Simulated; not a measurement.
## Single-point calculation of SnS (part 2 of 2)

SnS (slab, 20 atoms in the cell); DFT PBEsol, scalar-relativistic, plane waves, PAW, no spin polarisation; cutoff 420 eV, 7×3×1 k-mesh, Gaussian smearing of 0.05 eV. The structure derives from an entry of the Crystallography Open Database. It belongs to a series of runs on one base structure; here: (2 1 1) slab cut from the bulk.

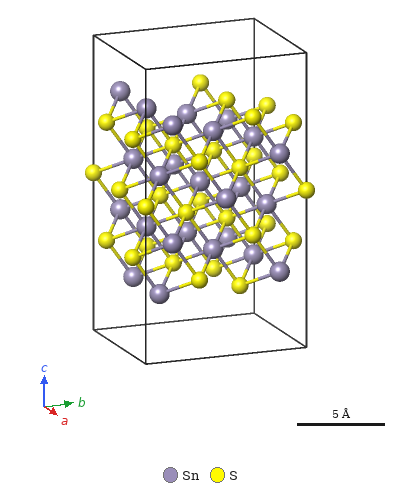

*The structure as given in the input (ball-and-stick view of the 2 × 1 repeat of the cell, with the vacuum cut short, seen slightly off an axis). An atom can appear more than once, as a periodic image.*

The program's output, continued
```
  k-point 1: bands = ["-20.5954", "-20.5954", "-20.5767", "-20.5767", "-20.5744", "-20.5744", "-20.5558", "-20.5557", "-20.5491", "-20.5491", "-20.1272", "-20.1152", "-20.0972", "-20.0942", "-20.0911", "-20.0893", "-20.0882", "-20.0867", "-20.0864", "-20.0807", "-19.9286", "-19.9285", "-19.9284", "-19.9283", "-19.8712", "-19.8694", "-19.8665", "-19.8663", "-19.8605", "-19.8604", "-19.8491", "-19.8406", "-19.8330", "-19.8306", "-19.8273", "-19.8265", "-19.8239", "-19.8201", "-19.8174", "-19.8154", "-19.7249", "-19.7248", "-19.6873", "-19.6873", "-19.6828", "-19.6828", "-19.6245", "-19.6245", "-19.6213", "-19.6213", "-12.4117", "-12.1204", "-11.9738", "-11.7476", "-11.4860", "-11.4160", "-11.2388", "-11.1661", "-9.8289", "-9.8135", "-6.6050", "-6.5591", "-6.0361", "-5.9184", "-5.6520", "-5.2026", "-4.9826", "-4.8944", "-4.6427", "-4.0400", "-3.4680", "-3.1305", "-2.2606", "-2.1246", "-2.0272", "-1.9001", "-1.8029", "-1.7678", "-1.6734", "-1.5138", "-1.3161", "-1.1636", "-1.1168", "-1.0525", "-1.0462", "-0.9590", "-0.8609", "-0.7626", "-0.7089", "-0.5655", "-0.3092", "-0.1118", "0.3396", "0.4694", "0.6114", "0.6426", "0.8077", "0.9664", "1.3346", "1.5859", "1.9528", "2.1299", "2.4576", "2.5969", "3.0137", "3.2217", "3.2302", "3.3125", "3.6489", "3.7157", "3.7792", "3.9600", "4.0292", "4.1321", "4.5415", "4.5830", "4.6539", "4.8110", "4.8909", "4.9542"]
  k-point 2: bands = ["-20.5934", "-20.5934", "-20.5765", "-20.5765", "-20.5757", "-20.5757", "-20.5535", "-20.5535", "-20.5509", "-20.5509", "-20.1246", "-20.1134", "-20.0970", "-20.0965", "-20.0918", "-20.0899", "-20.0887", "-20.0866", "-20.0841", "-20.0827", "-19.9322", "-19.9321", "-19.9249", "-19.9247", "-19.8690", "-19.8678", "-19.8663", "-19.8662", "-19.8618", "-19.8618", "-19.8457", "-19.8384", "-19.8353", "-19.8294", "-19.8286", "-19.8257", "-19.8236", "-19.8219", "-19.8168", "-19.8165", "-19.7226", "-19.7225", "-19.6887", "-19.6887", "-19.6825", "-19.6825", "-19.6247", "-19.6247", "-19.6216", "-19.6216", "-12.3988", "-11.9622", "-11.7048", "-11.5966", "-11.4430", "-11.4189", "-11.3279", "-11.1162", "-9.7776", "-9.7663", "-6.2622", "-6.1135", "-5.9692", "-5.9588", "-5.7427", "-5.6916", "-5.3389", "-4.9935", "-4.8299", "-4.1145", "-3.5710", "-2.6006", "-2.5787", "-2.4861", "-2.4673", "-2.2987", "-2.1909", "-2.1022", "-1.9351", "-1.8147", "-1.7260", "-1.4944", "-1.4383", "-1.1278", "-1.1118", "-0.9968", "-0.8615", "-0.7548", "-0.4809", "-0.4661", "-0.3269", "0.1354", "0.2536", "0.5619", "0.6154", "0.6873", "0.8100", "1.0454", "1.2217", "1.4528", "2.1272", "2.1750", "2.5131", "2.7032", "2.9048", "3.0521", "3.0735", "3.2015", "3.5865", "3.8051", "3.9580", "3.9767", "4.3497", "4.4705", "4.4742", "4.5077", "4.8298", "4.9407", "4.9524", "5.1266"]
  k-point 7: bands = ["-20.5872", "-20.5872", "-20.5814", "-20.5814", "-20.5755", "-20.5755", "-20.5589", "-20.5588", "-20.5415", "-20.5415", "-20.1166", "-20.1145", "-20.1030", "-20.1016", "-20.0993", "-20.0991", "-20.0878", "-20.0875", "-20.0714", "-20.0705", "-19.9470", "-19.9469", "-19.9116", "-19.9116", "-19.8672", "-19.8671", "-19.8666", "-19.8665", "-19.8609", "-19.8600", "-19.8471", "-19.8468", "-19.8318", "-19.8294", "-19.8285", "-19.8278", "-19.8176", "-19.8169", "-19.8126", "-19.8119", "-19.7143", "-19.7142", "-19.6942", "-19.6942", "-19.6816", "-19.6816", "-19.6379", "-19.6379", "-19.6086", "-19.6086", "-11.6287", "-11.4658", "-11.4053", "-11.3298", "-11.1412", "-11.1060", "-11.0516", "-11.0333", "-9.5314", "-9.5307", "-6.5669", "-6.5031", "-5.9938", "-5.8709", "-5.8057", "-5.7022", "-5.3898", "-5.3245", "-5.0889", "-5.0107", "-3.9144", "-3.5505", "-3.3976", "-3.0928", "-2.9123", "-2.7808", "-2.6466", "-2.5011", "-2.3480", "-2.2290", "-2.0836", "-1.8970", "-1.8017", "-1.7274", "-1.6268", "-1.4476", "-1.4202", "-1.1825", "-1.0947", "-0.7435", "-0.3888", "-0.3036", "-0.1656", "-0.0545", "0.1896", "0.2034", "0.7005", "0.7978", "1.2479", "1.4241", "1.6969", "1.8257", "2.4318", "2.5486", "2.8997", "3.0421", "3.3546", "3.4578", "3.5958", "3.7435", "3.9912", "4.1882", "4.3244", "4.3748", "4.6211", "4.8007", "4.8975", "5.0388", "5.0969", "5.1263"]
```

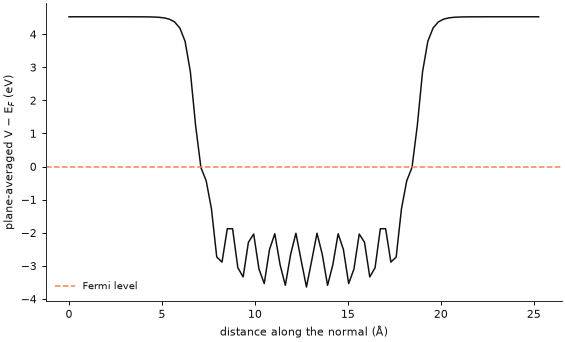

*Plane average of the electrostatic potential energy of an electron across the cell, from the Fermi level.*

The vacuum level lies 4.53 eV above the Fermi level.

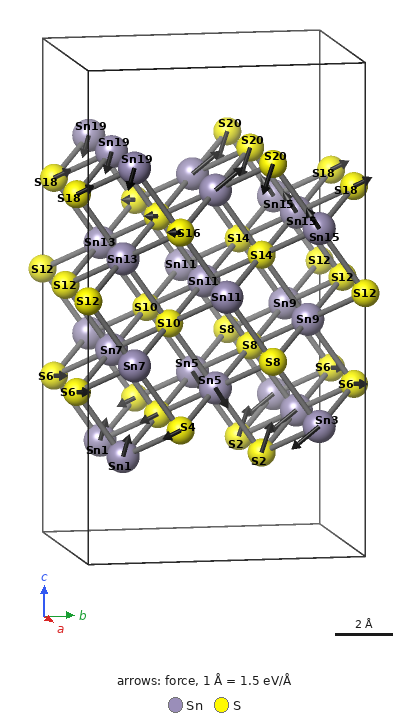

*Forces on the atoms as black arrows (ball-and-stick view of the 2 × 1 repeat of the cell, with the vacuum cut short, seen slightly off an axis; atoms are numbered from 1 in the order of the input); the smallest are left out.*

The largest act on Sn3, Sn17 (1.93 eV/Å); S2, S20 (1.73 eV/Å); Sn5, Sn15 (1.34 eV/Å); Sn1, Sn19 (1.26 eV/Å), among others. The geometry is not a stationary point of this energy.

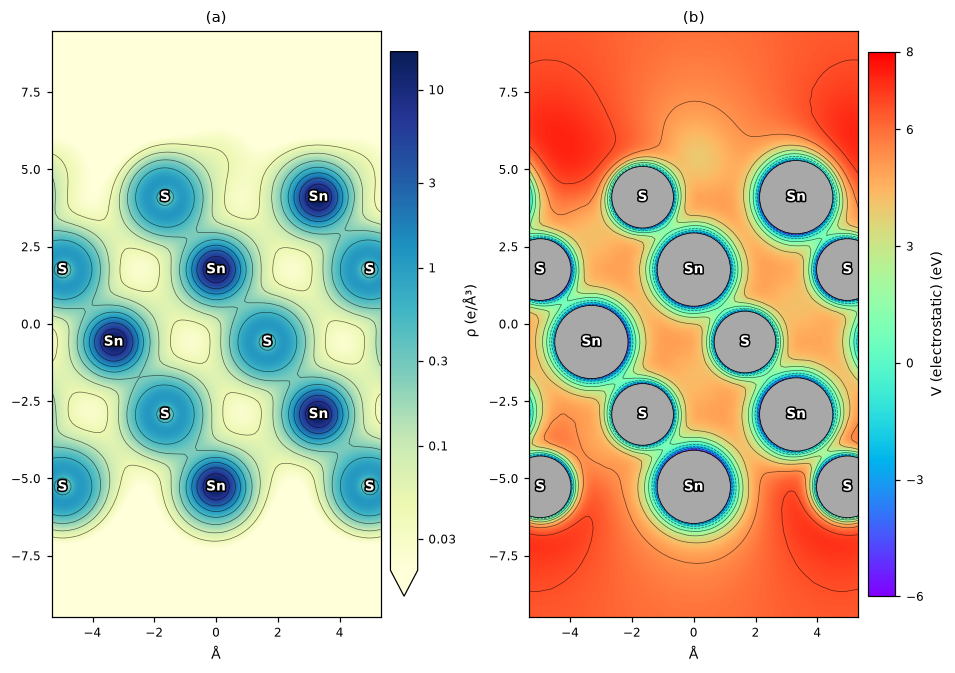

*(a) valence charge density (pseudo); (b) electrostatic potential (local pseudopotential plus Hartree) felt by an electron on the (100) plane of the calculation cell, a cut from vacuum to vacuum. Grey discs, where drawn, cover atomic cores.*

Sn–S (2.87 Å): the density is about 0.26 e/Å³ at the midpoint. The density dies away to nearly zero in the vacuum. The fields are those of the smooth PAW valence density.

The run was set up as follows.

Input
```yaml
crystal:
  lattice:
    - [4.0583734771, 0.0, 0.0]
    - [0.0, 9.9409442044, 0.0]
    - [0.0, 0.0, 25.5439635875]
  atoms:
    - { symbol: Sn, position: [0.5, 0.1666666667, 0.2936114427] }
    - { symbol: S, position: [0.5, 0.6666666667, 0.2936114427] }
    - { symbol: Sn, position: [0.0, 0.8333333333, 0.3394755665] }
    - { symbol: S, position: [0.0, 0.3333333333, 0.3394755665] }
    - { symbol: Sn, position: [0.5, 0.5, 0.3853396904] }
    - { symbol: S, position: [0.5, 0.0, 0.3853396904] }
    - { symbol: Sn, position: [0.0, 0.1666666667, 0.4312038142] }
    - { symbol: S, position: [0.0, 0.6666666667, 0.4312038142] }
    - { symbol: Sn, position: [0.5, 0.8333333333, 0.4770679381] }
    - { symbol: S, position: [0.5, 0.3333333333, 0.4770679381] }
    - { symbol: Sn, position: [0.0, 0.5, 0.5229320619] }
    - { symbol: S, position: [0.0, 0.0, 0.5229320619] }
    - { symbol: Sn, position: [0.5, 0.1666666667, 0.5687961858] }
    - { symbol: S, position: [0.5, 0.6666666667, 0.5687961858] }
    - { symbol: Sn, position: [0.0, 0.8333333333, 0.6146603096] }
    - { symbol: S, position: [0.0, 0.3333333333, 0.6146603096] }
    - { symbol: Sn, position: [0.5, 0.5, 0.6605244335] }
    - { symbol: S, position: [0.5, 0.0, 0.6605244335] }
    - { symbol: Sn, position: [0.0, 0.1666666667, 0.7063885573] }
    - { symbol: S, position: [0.0, 0.6666666667, 0.7063885573] }
basis:
  ecutwfc: 420
kpoints:
  mp_grid: { grid: [7, 3, 1] }
hamiltonian:
  xc: pbesol
scf:
  occupations: { method: gaussian, width: 0.05 }
output:
  forces: true
  stress: true
  eigenvalues: true
  write_density: true
  write_potential: true
  elf: true
  volumetric_format: npy
efield:
  axis: 3
  dipole_correction: true
  ramp_width: 0.04
```

Launch command:
```bash
dft run input.yaml --threads 2 --pin off --max-ram 5120MiB --backend cpu --events-out ev --progress --plain --runs-dir out
```

Key numbers

- outcome: converged
- electrons treated: 200
- free energy: −68351.8677 eV
- work function, top face: 4.53 eV
- work function, bottom face: 4.53 eV
- Fermi energy: 1.628 eV
- gap on the k-point mesh: none (metallic)
- work function (upper face): 4.53 eV
- largest force (length of the vector): 1.929 eV/Å
- hardware: 2 threads of Intel Xeon @ 2.50GHz (Skylake/Cascade Lake), 32 GiB of memory available, shared host
- wall time: 89 s (CPU time 2.9 min)
- peak memory: 2 GiB

Warnings of the run: the exchange-correlation potential is rough where the density is thin.
